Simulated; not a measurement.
System: GaP, space group P6_3mc (No. 186).

The given structure:
```yaml
crystal:
  lattice:
    - [3.83310, 0.00000, 0.00000]
    - [-1.91655, 3.31956, 0.00000]
    - [0.00000, 0.00000, 6.31788]
  atoms:
    - { symbol: Ga, position: [0.66667, 0.33333, 0.50004] }
    - { symbol: Ga, position: [0.33333, 0.66667, 0.00004] }
    - { symbol: P, position: [0.66667, 0.33333, 0.87396] }
    - { symbol: P, position: [0.33333, 0.66667, 0.37396] }
```

How it was computed, with an electronic-structure code: Born effective charges by linear response at the zone centre, in units of the proton charge, Cartesian axes of the given cell; DFT, PBEsol, plane waves, PAW. Level: PBEsol, no spin polarisation.

| setting | value |
| --- | --- |
| periodic directions | 3 |
| potentials | PAW |
| wave cutoff | 420 eV |
| k mesh | 6×6×4 |

Describe the result: the mean Born effective charge of each atom. The cases: Ga 1; Ga 2; P 1; P 2.

All are equal in size, 2.05 e, and the charges add up to 0.00 e. Ga 1, Ga 2, P 1 and P 2 are equally anisotropic; for Ga 1: its diagonal components run from 1.99 to 2.17 e. The Born charge xx, in e, is 1.994 for Ga 1, 1.994 for Ga 2, −1.994 for P 1 and −1.994 for P 2. The Born charge zz, in e, is 2.165 for Ga 1, 2.165 for Ga 2, −2.165 for P 1 and −2.165 for P 2.

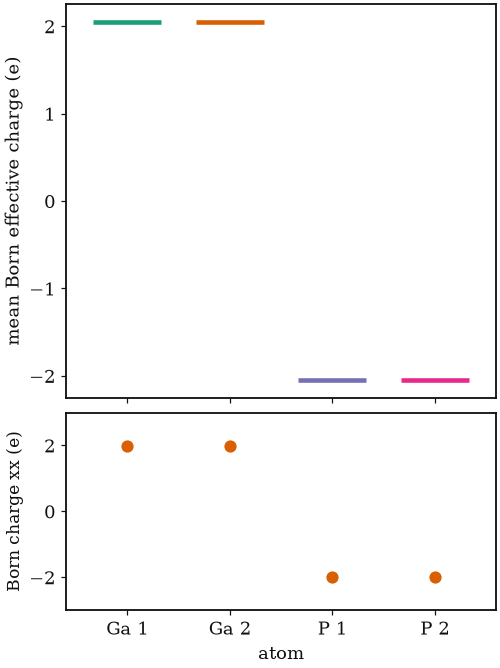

Note: response not fully shown to be converged on the k mesh.

The PBEsol phonon run behind this took 2.1 min of wall time on 2 threads of Arm Neoverse V2, with a peak memory of 1.5 GiB. Launch command: `dft run input.yaml --threads 2 --pin off --max-ram 2211MiB --backend cpu --events-out ev --progress --plain --runs-dir out`. The host was shared, and the program was a development build.
